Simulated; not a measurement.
# WO$_{2}$: single-point calculation

The run: single-point calculation of WO$_{2}$ (6 atoms in the cell). Method and program: DFT PBE, spin-orbit coupling, plane waves, PAW.

The structure derives from an entry of the Crystallography Open Database. It belongs to a series of runs on one base structure; here: spin orbit: on. Figures and captions count atoms from 1; the log counts them from 0 in places.

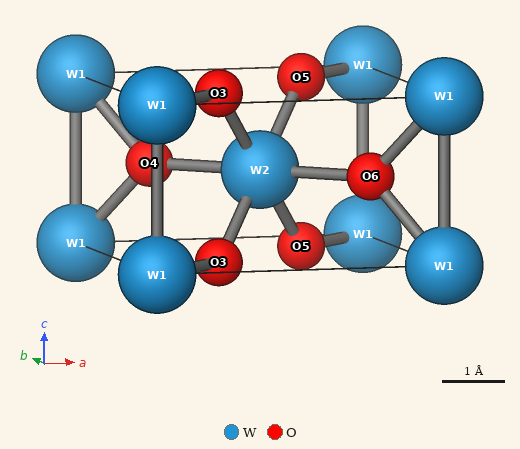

**Figure 1.** The structure as given in the input (ball-and-stick view of the cell of the calculation, seen slightly off an axis; atoms are numbered from 1 in the order of the input).

**Input**
```yaml
crystal:
  lattice:
    - [4.86, 0.0, 0.0]
    - [0.0, 4.86, 0.0]
    - [0.0, 0.0, 2.77]
  atoms:
    - { symbol: W, position: [0.0, 0.0, 0.0] }
    - { symbol: W, position: [0.5, 0.5, 0.5] }
    - { symbol: O, position: [0.3, 0.3, 0.0] }
    - { symbol: O, position: [0.2, 0.8, 0.5] }
    - { symbol: O, position: [0.7, 0.7, 0.0] }
    - { symbol: O, position: [0.8, 0.2, 0.5] }
basis:
  ecutwfc: 420
kpoints:
  mp_grid: { grid: [8, 8, 12] }
hamiltonian:
  xc: pbe
scf:
  occupations: { method: gaussian, width: 0.1 }
output:
  forces: true
  stress: true
  eigenvalues: true
  populations: true
magnetization:
  noncollinear: true
  spin_orbit: true
```

Launched with:
```bash
dft run input.yaml --threads 1 --pin off --max-ram 2560MiB --backend cpu --events-out ev --progress --plain --runs-dir out
```

**What the program printed**
```
Engine: dft, x86_64-unknown-linux-gnu
Pseudopotentials: kind: paw_fr
Pseudopotential: W, paw_fr, valence charge 14, recommended cutoff 420 eV (normal), W.paw#standard-fr
Pseudopotential: O, paw_fr, valence charge 6, recommended cutoff 420 eV (normal), O.paw#standard-fr
Functional definition: PBE
  parameter kappa = 0.804
  parameter beta = 0.06672455060314922
  exchange = pbe_x(kappa = kappa, mu = beta*pi^2/3)
  correlation = pbe_c(beta = beta)
non-collinear run that drives no moment, with spin-orbit: no starting moment large enough to seed its density (crystal.atoms[].spin), no starting occupations that ask for one, no magnetisation constraint and no magnetic field, so the semilocal B_xc is pinned to zero
Crystal: 6 atoms, lattice volume = 65.426 Å³
Basis set: ecut = 420 eV, 1293 PW (Γ), exchange–correlation on 72×72×40 points (8 copies of the dense FFT grid, shifted against one another)
Bands: 64, of which v1, the nominal top of the filled ones, is band 52 counted from 1 (51 counted from 0)
Symmetry: 16 space group operations + 16 with time reversal
Magnetic group: BNS 136.496 (UNI 1156), of the structure as read, at distance tolerance 4.0e-5 Å
k-points: 105 of 768
Projection manifold: j_resolved (fully-relativistic pseudo-atomic orbitals)
Non-local potential: W, projectors of the file, l = 0: 3, l = 1: 4, l = 2: 4, l = 3: 2
Non-local potential: O, projectors of the file, l = 0: 2, l = 1: 4, l = 2: 2
PAW form: soft (Blöchl's): semilocal exchange-correlation on the pseudo side does not see the compensation charge
PAW one-centre angular grid: W, 590 points (default); XC on 64 Gauss nodes
PAW one-centre angular grid: O, 110 points (default); XC on 64 Gauss nodes
Initial density: superposition of atomic densities (chi_scale 0.1, normalization cell, long waves kept (reshape's long-wave potential 0.00 eV rms))
Initial wavefunctions: pseudopotential atomic-orbital guess
Functional: x = pbe(κ = 0.804, μ = 0.2195149727645171), c = pbe(β = 0.06672455060314922)
SCF iter   1: F=—  HF=-23089.916117 eV  |F-HF|=—  |Δ(HF+E_count)|=         —  Δρ=8.97e-2  dr2=4.78e0  dr2_m=0.00e0 (ungated)  ethr=3.10e-3  |M|=0.00e0 ∫|m|=0.00e0 μB  |m|>n=0.0e0 m-floor=0.0e0 τ_xc=0.0e0  β_m=0.30  ⟨swp⟩=6.3  Hψ=15757  notcnv=0
preconditioner: auto → Kerker (q_TF=auto, 2.626 Å⁻¹)  [metal: Δε(μ)=0.017 eV  Ē_g=12.124 eV  σ=0.100 eV  W_gap=0.09  n_scr=22 (ndim 8)  ℏωp=27.5 eV  f_vac=0.000  D(μ)=2.05/eV (n_scr^D=10)]
spin=Noncollinear: Kerker preconditioning applied to the charge; magnetization (m_x, m_y, m_z) channels mix plain (no charge-response kernel on spin).
SCF iter   2: F=—  HF=-23089.096127 eV  |F-HF|=—  |Δ(HF+E_count)|=   8.20e-1  Δρ=4.90e-2  dr2=1.40e0  dr2_m=0.00e0 (ungated)  ethr=3.10e-3  |M|=0.00e0 ∫|m|=0.00e0 μB  |m|>n=0.0e0 m-floor=0.0e0 τ_xc=0.0e0  β_m=0.44  ⟨swp⟩=2.0  Hψ=5534  notcnv=0  defer=480
SCF iter   3: F=—  HF=-23088.857578 eV  |F-HF|=—  |Δ(HF+E_count)|=   2.39e-1  Δρ=2.29e-2  dr2=3.01e-1  dr2_m=0.00e0 (ungated)  ethr=2.69e-3  |M|=0.00e0 ∫|m|=0.00e0 μB  |m|>n=0.0e0 m-floor=0.0e0 τ_xc=0.0e0  β_m=0.72  ⟨swp⟩=2.0  Hψ=5011  notcnv=0  defer=480
SCF iter   4: F=—  HF=-23088.818046 eV  |F-HF|=—  |Δ(HF+E_count)|=   3.95e-2  Δρ=4.59e-3  dr2=1.77e-2  dr2_m=0.00e0 (ungated)  ethr=5.80e-4  |M|=0.00e0 ∫|m|=0.00e0 μB  |m|>n=0.0e0 m-floor=0.0e0 τ_xc=0.0e0  β_m=0.86  ⟨swp⟩=3.0  Hψ=6541  notcnv=0  defer=468
SCF iter   5: F=—  HF=-23088.825019 eV  |F-HF|=—  |Δ(HF+E_count)|=   6.97e-3  Δρ=1.42e-3  dr2=2.19e-3  dr2_m=0.00e0 (ungated)  ethr=3.40e-5  |M|=0.00e0 ∫|m|=0.00e0 μB  |m|>n=0.0e0 m-floor=0.0e0 τ_xc=0.0e0  β_m=0.93  ⟨swp⟩=2.6  Hψ=4864  notcnv=0  defer=468
SCF iter   6: F=—  HF=-23088.826288 eV  |F-HF|=—  |Δ(HF+E_count)|=   1.27e-3  Δρ=4.77e-4  dr2=1.82e-4  dr2_m=0.00e0 (ungated)  ethr=4.21e-6  |M|=0.00e0 ∫|m|=0.00e0 μB  |m|>n=0.0e0 m-floor=0.0e0 τ_xc=0.0e0  β_m=0.97  ⟨swp⟩=2.0  Hψ=4519  notcnv=0  defer=468
SCF iter   7: F=—  HF=-23088.826501 eV  |F-HF|=—  |Δ(HF+E_count)|=   2.13e-4  Δρ=1.15e-4  dr2=7.97e-6  dr2_m=0.00e0 (ungated)  ethr=3.49e-7  |M|=0.00e0 ∫|m|=0.00e0 μB  |m|>n=0.0e0 m-floor=0.0e0 τ_xc=0.0e0  β_m=0.98  ⟨swp⟩=2.0  Hψ=4924  notcnv=0  defer=468
SCF iter   8: F=—  HF=-23088.826512 eV  |F-HF|=—  |Δ(HF+E_count)|=   1.09e-5  Δρ=1.98e-5  dr2=2.18e-7  dr2_m=0.00e0 (ungated)  ethr=1.53e-8  |M|=0.00e0 ∫|m|=0.00e0 μB  |m|>n=0.0e0 m-floor=0.0e0 τ_xc=0.0e0  β_m=0.99  ⟨swp⟩=2.0  Hψ=4835  notcnv=0  defer=468
SCF iter   9: F=-23088.826512 eV  HF=-23088.826512 eV  |F-HF|=4.53e-9  |Δ(HF+E_count)|=   2.03e-7  Δρ=3.64e-6  dr2=5.54e-9  dr2_m=0.00e0 (ungated)  ethr=1.92e-10  |M|=0.00e0 ∫|m|=0.00e0 μB  |m|>n=0.0e0 m-floor=0.0e0 τ_xc=0.0e0  ⟨swp⟩=12.0  Hψ=15191  notcnv=0
SCF 1 converged in 9 iterations: F = -23088.826512 eV  dr2 = 5.54e-9
  greatest PAW one-centre occupation: 1.000 electrons in one spin orbital (limit 2), on the W atom at site 1 (counted from 0), in its partial waves of l = 0
SCF converged after 9 iterations
Magnetization: |M| = 0.0000 μB,  M = (+0.0000, +0.0000, +0.0000) μB
Absolute magnetization: 0.0000 μB (∫|m|)
  site 0: m = (+0.0000, +0.0000, +0.0000) μB, |m| = 0.0000 μB  (R = 0.80 Å)
  site 1: m = (+0.0000, +0.0000, +0.0000) μB, |m| = 0.0000 μB  (R = 0.80 Å)
  site 2: m = (+0.0000, +0.0000, +0.0000) μB, |m| = 0.0000 μB  (R = 0.80 Å)
  site 3: m = (+0.0000, +0.0000, +0.0000) μB, |m| = 0.0000 μB  (R = 0.80 Å)
  site 4: m = (+0.0000, +0.0000, +0.0000) μB, |m| = 0.0000 μB  (R = 0.80 Å)
  site 5: m = (+0.0000, +0.0000, +0.0000) μB, |m| = 0.0000 μB  (R = 0.80 Å)
Free energy (F): -23088.826512 eV
Harris-Foulkes:  -23088.826512 eV  (|F-HF|=4.53e-9)
Internal energy: -23088.816135 eV  (E = F + TS)
E sigma→0 (E₀):  -23088.821324 eV
Entropy (-TS):   -0.010377 eV (-1.730 meV/atom)
Fermi energy:    15.284307 eV
--- Per-component energies (eV) ---
  E_band       = -329.471936
  E_kinetic    = 1613.226885
  E_local      = -3148.895654  (includes V_loc(G=0)·N_el)
  E_nonlocal   = 184.369926
  E_hartree    = 1134.127513
  E_xc         = -828.366860
  E_vxc        = -853.966330  (∫ρ·V_xc dr)
  E_paw        = -17800.665665  (= ΣΔE_a)
  E_vpaw       = -392.470091  (= ΣTr[D̂ρ^β])
  E_aug_tail   = 0.009652  (compensation charges beyond the density's cutoff)
  E_ewald      = -4242.621933
  E_smearing   = -0.010377  (= −TS)
  E_closure    = 0.000000  (closes the sum)
  Σ components = -23088.826512   (vs F -23088.826512, Δ=0.00e0)
--- Forces (eV/Å), atoms counted from 1 ---
  atom   1  W      0.00000000    -0.00000000     0.00000000
  atom   2  W      0.00000000     0.00000000     0.00000000
  atom   3  O     -2.52867273    -2.52867273     0.00000000
  atom   4  O      2.52867273    -2.52867273     0.00000000
  atom   5  O      2.52867273     2.52867273     0.00000000
  atom   6  O     -2.52867273     2.52867273     0.00000000
  max |Σ_I F_I| component: 4.44e-16 eV/Å
--- Stress (GPa, compression-positive) ---
       17.978827       0.000000       0.000000
        0.000000      17.978827       0.000000
        0.000000       0.000000      26.674542
  P = ⅓ Tr σ = 20.8774 GPa (208.774 kbar)
--- Band table (eV; the first three rows and the last of 105) ---
  k-point 0: bands = ["-60.1909", "-60.1909", "-60.1865", "-60.1865", "-31.6393", "-31.6393", "-31.5973", "-31.5973", "-22.1869", "-22.1869", "-21.9782", "-21.9782", "-21.8215", "-21.8215", "-21.7282", "-21.7282", "-6.9177", "-6.9177", "-5.9610", "-5.9610", "-4.8708", "-4.8708", "-4.5083", "-4.5083", "4.7654", "4.7654", "5.2103", "5.2103", "6.2788", "6.2788", "7.7398", "7.7398", "7.7777", "7.7777", "8.6517", "8.6517", "9.0331", "9.0331", "10.3426", "10.3426", "10.7119", "10.7119", "10.7635", "10.7635", "11.0756", "11.0756", "11.1479", "11.1479", "13.0610", "13.0610", "13.1814", "13.1814", "15.1736", "15.1736", "15.8457", "15.8457", "15.9747", "15.9747", "18.3267", "18.3267", "18.4871", "18.4871", "18.6967", "18.6967"]
  k-point 1: bands = ["-60.1869", "-60.1869", "-60.1826", "-60.1826", "-31.6481", "-31.6481", "-31.6077", "-31.6077", "-22.1699", "-22.1699", "-21.9677", "-21.9677", "-21.8777", "-21.8777", "-21.7883", "-21.7883", "-6.8026", "-6.8026", "-5.8746", "-5.8746", "-4.9286", "-4.9286", "-4.5874", "-4.5874", "4.9520", "4.9520", "5.3628", "5.3628", "6.3773", "6.3773", "7.4605", "7.4605", "7.4949", "7.4949", "8.9702", "8.9702", "9.3315", "9.3315", "9.9317", "9.9317", "10.5561", "10.5561", "10.6442", "10.6442", "10.6658", "10.6658", "11.1730", "11.1730", "13.3398", "13.3398", "13.4948", "13.4948", "15.0809", "15.0809", "15.7661", "15.7661", "15.8823", "15.8823", "18.5207", "18.5207", "18.5716", "18.5716", "18.7774", "18.7774"]
  k-point 2: bands = ["-60.1758", "-60.1758", "-60.1720", "-60.1720", "-31.6727", "-31.6727", "-31.6370", "-31.6370", "-22.1225", "-22.1225", "-22.0260", "-22.0260", "-21.9472", "-21.9472", "-21.9395", "-21.9395", "-6.4853", "-6.4853", "-5.6519", "-5.6519", "-5.0785", "-5.0785", "-4.8041", "-4.8041", "5.4687", "5.4687", "5.7777", "5.7777", "6.6690", "6.6690", "7.0878", "7.0878", "7.1027", "7.1027", "9.0303", "9.0303", "9.3762", "9.3762", "9.7352", "9.7352", "9.7369", "9.7369", "10.2189", "10.2189", "10.3133", "10.3133", "11.2112", "11.2112", "13.9639", "13.9639", "14.2177", "14.2177", "14.8446", "14.8446", "15.6729", "15.6729", "15.7451", "15.7451", "18.2168", "18.2168", "19.0038", "19.0038", "19.4471", "19.4471"]
  k-point 104: bands = ["-60.1294", "-60.1294", "-60.1294", "-60.1294", "-31.7726", "-31.7726", "-31.7726", "-31.7726", "-22.5493", "-22.5493", "-22.5493", "-22.5493", "-21.8706", "-21.8706", "-21.8706", "-21.8706", "-5.8041", "-5.8041", "-5.8041", "-5.8041", "-4.8173", "-4.8173", "-4.8173", "-4.8173", "6.4526", "6.4526", "6.4526", "6.4526", "6.7579", "6.7579", "6.7579", "6.7579", "7.7308", "7.7308", "7.7308", "7.7308", "7.9494", "7.9494", "7.9494", "7.9494", "10.1862", "10.1862", "10.1862", "10.1862", "10.6870", "10.6870", "10.6870", "10.6870", "15.0068", "15.0068", "15.0068", "15.0068", "15.3762", "15.3762", "15.3762", "15.3762", "18.4173", "18.4173", "18.4173", "18.4173", "20.3256", "20.3256", "20.3256", "20.3256"]
--- Löwdin populations: 6 sites ---
  site symbol       q [e]
     0      W     12.6512
     1      W     12.6512
     2      O      6.6196
     3      O      6.6196
     4      O      6.6196
     5      O      6.6196
  spilling = 0.004213 (of n_electrons = 52.000000)
```

**File populations.tsv**
```
# site	symbol	l	j	q
# orbitals = lowdin
# n_electrons = 52.000000
# spilling = 0.004213
0	W	0_5S	0.5	1.973403
0	W	0_6S	0.5	0.457469
0	W	1_5P	0.5	1.996909
0	W	1_5P	1.5	3.991398
0	W	2_5D	1.5	1.908256
0	W	2_5D	2.5	2.323814
1	W	0_5S	0.5	1.973403
1	W	0_6S	0.5	0.457469
1	W	1_5P	0.5	1.996909
1	W	1_5P	1.5	3.991398
1	W	2_5D	1.5	1.908256
1	W	2_5D	2.5	2.323814
2	O	0_2S	0.5	1.711348
2	O	1_2P	0.5	1.648433
2	O	1_2P	1.5	3.259826
3	O	0_2S	0.5	1.711348
3	O	1_2P	0.5	1.648433
3	O	1_2P	1.5	3.259826
4	O	0_2S	0.5	1.711348
4	O	1_2P	0.5	1.648433
4	O	1_2P	1.5	3.259826
5	O	0_2S	0.5	1.711348
5	O	1_2P	0.5	1.648433
5	O	1_2P	1.5	3.259826
```

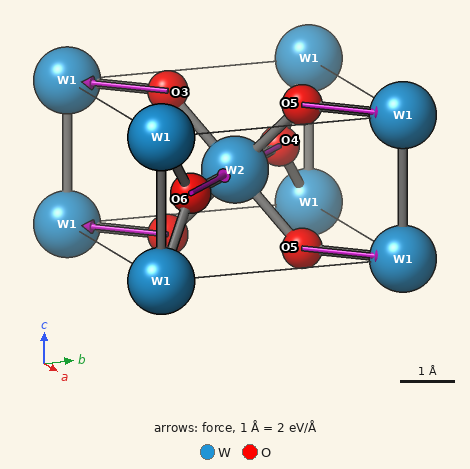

**Figure 2.** Forces on the atoms as pink arrows (ball-and-stick view of the cell of the calculation, seen slightly off an axis; atoms are numbered from 1 in the order of the input). The largest act on all 4 O atoms (3.58 eV/Å). The geometry is not a stationary point of this energy.

**Results in brief**

- outcome: converged
- space group (tolerance 0.01 Å): P4₂/mnm (136)
- electrons treated: 52
- free energy: −23088.8265 eV
- Fermi energy: 15.284 eV
- gap on the k-point mesh: none (metallic)
- net moment of the cell: 0.00 μB
- integrated absolute moment: 0.00 μB
- pressure: 20.88 GPa
- largest force (length of the vector): 3.576 eV/Å
- hardware: 1 thread of Intel Xeon (Granite Rapids), 32 GiB of memory available, shared host
- wall time: 47 s
- peak memory: 0.88 GiB

The cell is under a pressure of 21 GPa at this level, so it is not at its equilibrium volume.
